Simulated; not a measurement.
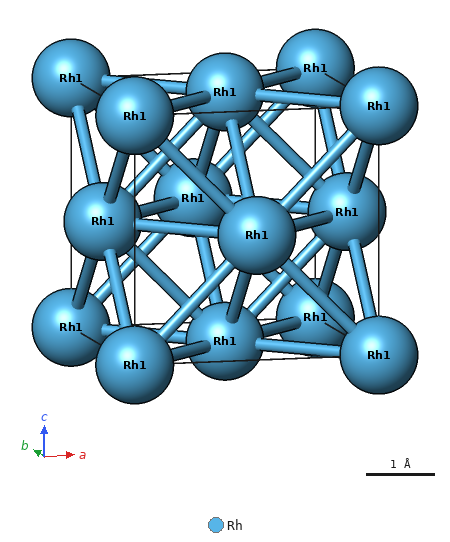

Figure 1. The structure as given in the input (ball-and-stick view of the cell 4 times as large as that of the calculation, set on its symmetry axes, seen slightly off an axis; atoms are numbered from 1 in the order of the input). Near neighbours in the crystal (not all of them lie inside the picture): Rh has 12 Rh at 2.66 Å.

## What a change does: single-point calculation on Rh

System: Rh (Fm-3m, 1 atom in the cell).
Method of run A: DFT PBEsol, scalar-relativistic, plane waves, PAW, no spin polarisation.

The structure derives from an entry of the Crystallography Open Database. Text and figures count atoms from 1; the logs count them from 0 in places.

**Input, run A**
```yaml
crystal:
  lattice:
    - [0.0, 1.8793897277, 1.8793897277]
    - [1.8793897277, 0.0, 1.8793897277]
    - [1.8793897277, 1.8793897277, 0.0]
  atoms:
    - { symbol: Rh, position: [0.0, 0.0, 0.0] }
basis:
  ecutwfc: 420
kpoints:
  mp_grid: { grid: [20, 20, 20] }
hamiltonian:
  xc: pbesol
scf:
  occupations: { method: fermi_dirac, width: 0.15 }
output:
  forces: true
  stress: true
  eigenvalues: true
```

Launched with:
```bash
dft run input.yaml --threads 1 --pin off --max-ram 3072MiB --backend cpu --events-out ev --progress --plain --runs-dir out
```

Hardware: 1 thread of AMD EPYC (Zen 3), 32 GiB of memory available, shared host.

**Output, shortened to warnings, some set-up lines, iterations and results (run A)**
```
Basis set: ecut = 420 eV, 259 PW (Γ), exchange–correlation on 36×36×36 points (8 copies of the dense FFT grid, shifted against one another)
Symmetry: 48 space group operations
k-points: 256 of 8000
Initial density: superposition of atomic densities (neutral atoms: chi_scale 0, normalization atom), corrected by the library's trained network
[...]
SCF iter   1: F=—  HF=-6338.791266 eV  |F-HF|=—  |Δ(HF+E_count)|=         —  Δρ=9.37e-3  dr2=8.56e-3  ethr=1.77e-3  ⟨swp⟩=4.8  Hψ=18039  notcnv=0
SCF iter   2: F=—  HF=-6338.788913 eV  |F-HF|=—  |Δ(HF+E_count)|=   2.35e-3  Δρ=3.64e-3  dr2=8.88e-4  ethr=5.03e-5  ⟨swp⟩=2.7  Hψ=7140  notcnv=0
SCF iter   3: F=—  HF=-6338.788672 eV  |F-HF|=—  |Δ(HF+E_count)|=   2.41e-4  Δρ=1.55e-3  dr2=5.55e-5  ethr=5.22e-6  ⟨swp⟩=2.4  Hψ=4957  notcnv=0
SCF iter   4: F=—  HF=-6338.788672 eV  |F-HF|=—  |Δ(HF+E_count)|=   3.17e-7  Δρ=8.83e-5  dr2=3.02e-7  ethr=3.27e-7  ⟨swp⟩=2.0  Hψ=5456  notcnv=0
SCF iter   5: F=-6338.788672 eV  HF=-6338.788672 eV  |F-HF|=2.05e-9  |Δ(HF+E_count)|=   7.75e-9  Δρ=2.02e-5  dr2=9.34e-9  ethr=1.78e-9  ⟨swp⟩=2.0  Hψ=5507  notcnv=0
SCF iter   6: F=-6338.788672 eV  HF=-6338.788672 eV  |F-HF|=1.61e-10  |Δ(HF+E_count)|=   3.33e-9  Δρ=4.17e-6  dr2=4.60e-10  ethr=5.49e-11  ⟨swp⟩=2.0  Hψ=9456  notcnv=0
SCF 1 converged in 6 iterations: F = -6338.788672 eV  dr2 = 4.60e-10
SCF converged after 6 iterations
Free energy (F): -6338.788672 eV
Harris-Foulkes:  -6338.788672 eV  (|F-HF|=1.61e-10)
Internal energy: -6338.693486 eV  (E = F + TS)
E sigma→0 (E₀):  -6338.741079 eV
Entropy (-TS):   -0.095186 eV (-95.186 meV/atom)
Fermi energy:    23.254415 eV
--- Per-component energies (eV) ---
  E_band       = -72.311496
  E_kinetic    = 574.443982
  E_local      = -1520.706000  (includes V_loc(G=0)·N_el)
  E_nonlocal   = 356.363988
  E_hartree    = 533.941664
  E_xc         = -221.108068
  E_vxc        = -278.628732  (∫ρ·V_xc dr)
  E_paw        = -3523.862442  (= ΣΔE_a)
  E_vpaw       = -271.669280  (= ΣTr[D̂ρ^β])
  E_aug_tail   = 0.000788  (compensation charges beyond the density's cutoff)
  E_ewald      = -2538.043597
  E_core_change = 0.276200  (= ΣΔE_core)
  E_smearing   = -0.095186  (= −TS)
  E_closure    = 0.000000  (closes the sum)
  Σ components = -6338.788672   (vs F -6338.788672, Δ=0.00e0)
--- Forces (eV/Å), atoms counted from 1 ---
  atom   1  Rh    -0.00000000     0.00000000     0.00000000
  max |Σ_I F_I| component: 8.22e-32 eV/Å
--- Stress (GPa, compression-positive) ---
        6.157718       0.000000       0.000000
        0.000000       6.157718      -0.000000
       -0.000000       0.000000       6.157718
  P = ⅓ Tr σ = 6.1577 GPa (61.577 kbar)
```

The input of run B differs as follows (lines with − go, lines with + come):
```diff
-    - [0.0, 1.8793897277, 1.8793897277]
-    - [1.8793897277, 0.0, 1.8793897277]
-    - [1.8793897277, 1.8793897277, 0.0]
+    - [0.0, 1.904619446, 1.904619446]
+    - [1.904619446, 0.0, 1.904619446]
+    - [1.904619446, 1.904619446, 0.0]
```

Predict how the results change.

With the same functional and potentials, run B lies 0.38 meV per atom lower. The pressure goes from 6.16 to −5.45 GPa. The volume per atom goes from 13.28 to 13.82 Å³. The cell is scaled evenly with the atoms at fixed fractional positions, so −ΔP/Δ ln V estimates the bulk modulus midway between the two volumes: about 290 GPa. The number of SCF iterations is the same. The plane waves at Γ go from 259 to 283.

**Output, shortened to warnings, some set-up lines, iterations and results (run B)**
```
Basis set: ecut = 420 eV, 283 PW (Γ), exchange–correlation on 40×40×40 points (8 copies of the dense FFT grid, shifted against one another)
Symmetry: 48 space group operations
k-points: 256 of 8000
Initial density: superposition of atomic densities (neutral atoms: chi_scale 0, normalization atom), corrected by the library's trained network
[...]
SCF iter   1: F=—  HF=-6338.791935 eV  |F-HF|=—  |Δ(HF+E_count)|=         —  Δρ=9.42e-3  dr2=9.49e-3  ethr=1.77e-3  ⟨swp⟩=4.7  Hψ=17984  notcnv=0
SCF iter   2: F=—  HF=-6338.789403 eV  |F-HF|=—  |Δ(HF+E_count)|=   2.53e-3  Δρ=3.85e-3  dr2=1.13e-3  ethr=5.58e-5  ⟨swp⟩=2.7  Hψ=7106  notcnv=0
SCF iter   3: F=—  HF=-6338.789071 eV  |F-HF|=—  |Δ(HF+E_count)|=   3.32e-4  Δρ=1.54e-3  dr2=5.86e-5  ethr=6.65e-6  ⟨swp⟩=2.4  Hψ=4968  notcnv=0
SCF iter   4: F=—  HF=-6338.789051 eV  |F-HF|=—  |Δ(HF+E_count)|=   2.05e-5  Δρ=8.80e-5  dr2=3.13e-7  ethr=3.45e-7  ⟨swp⟩=2.0  Hψ=5527  notcnv=0
SCF iter   5: F=-6338.789051 eV  HF=-6338.789051 eV  |F-HF|=5.67e-10  |Δ(HF+E_count)|=   1.79e-8  Δρ=2.18e-5  dr2=1.18e-8  ethr=1.84e-9  ⟨swp⟩=2.0  Hψ=5577  notcnv=0
SCF iter   6: F=-6338.789051 eV  HF=-6338.789051 eV  |F-HF|=1.45e-10  |Δ(HF+E_count)|=   1.43e-9  Δρ=4.34e-6  dr2=4.81e-10  ethr=6.97e-11  ⟨swp⟩=2.0  Hψ=9891  notcnv=0
SCF 1 converged in 6 iterations: F = -6338.789051 eV  dr2 = 4.81e-10
SCF converged after 6 iterations
Free energy (F): -6338.789051 eV
Harris-Foulkes:  -6338.789051 eV  (|F-HF|=1.45e-10)
Internal energy: -6338.686758 eV  (E = F + TS)
E sigma→0 (E₀):  -6338.737904 eV
Entropy (-TS):   -0.102292 eV (-102.292 meV/atom)
Fermi energy:    22.084892 eV
--- Per-component energies (eV) ---
  E_band       = -89.557372
  E_kinetic    = 572.939317
  E_local      = -1569.645850  (includes V_loc(G=0)·N_el)
  E_nonlocal   = 356.371300
  E_hartree    = 550.096469
  E_xc         = -220.497961
  E_vxc        = -277.812924  (∫ρ·V_xc dr)
  E_paw        = -3523.803884  (= ΣΔE_a)
  E_vpaw       = -271.603470  (= ΣTr[D̂ρ^β])
  E_aug_tail   = 0.000818  (compensation charges beyond the density's cutoff)
  E_ewald      = -2504.423167
  E_core_change = 0.276200  (= ΣΔE_core)
  E_smearing   = -0.102292  (= −TS)
  E_closure    = -0.000000  (closes the sum)
  Σ components = -6338.789051   (vs F -6338.789051, Δ=0.00e0)
--- Forces (eV/Å), atoms counted from 1 ---
  atom   1  Rh    -0.00000000    -0.00000000    -0.00000000
  max |Σ_I F_I| component: 1.40e-31 eV/Å
--- Stress (GPa, compression-positive) ---
       -5.452743       0.000000      -0.000000
       -0.000000      -5.452743      -0.000000
        0.000000      -0.000000      -5.452743
  P = ⅓ Tr σ = -5.4527 GPa (-54.527 kbar)
```

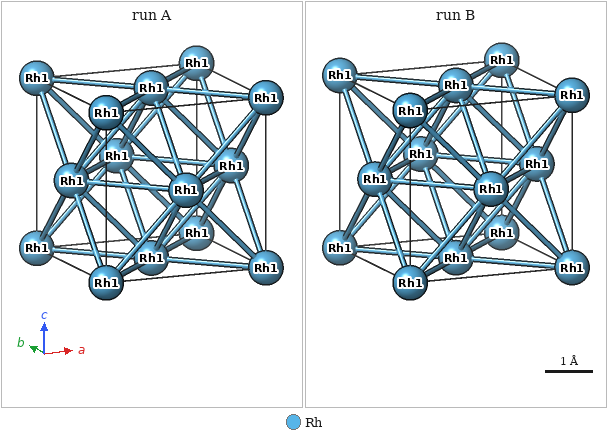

Figure 2. The two input geometries at one scale (ball-and-stick view of the cell 4 times as large as that of the calculation, set on its symmetry axes, seen slightly off an axis). The atoms keep their places relative to the cell (all moves are under 0.005 Å). The volume changes by +4.1 %, with a = b = c 3.759 → 3.809 Å (+1.3 %). Among the contacts that change: Rh1–Rh1 2.658 → 2.694 Å.

**The two runs side by side**

```tsv
quantity	run A	run B
outcome	converged	converged
free energy per atom (eV)	−6338.7887	−6338.7891
energy per atom, smearing taken to zero (eV)	−6338.7411	−6338.7379
gap on the mesh (eV)	0.00	0.00
pressure (GPa)	6.16	−5.45
volume per atom (Å³)	13.28	13.82
largest force (eV/Å)	0.000	0.000
SCF iterations	6	6
irreducible k-points	256	256
plane waves at Γ	259	283
wall time (shared host)	2.7 s	2.6 s
```

For both runs: Results are sensitive to the k-point mesh. For run A: The cell is under a pressure of 6.2 GPa at this level, so it is not at its volume of zero pressure. For run B: The cell is under a tension of 5.5 GPa at this level, so it is not at its volume of zero pressure.
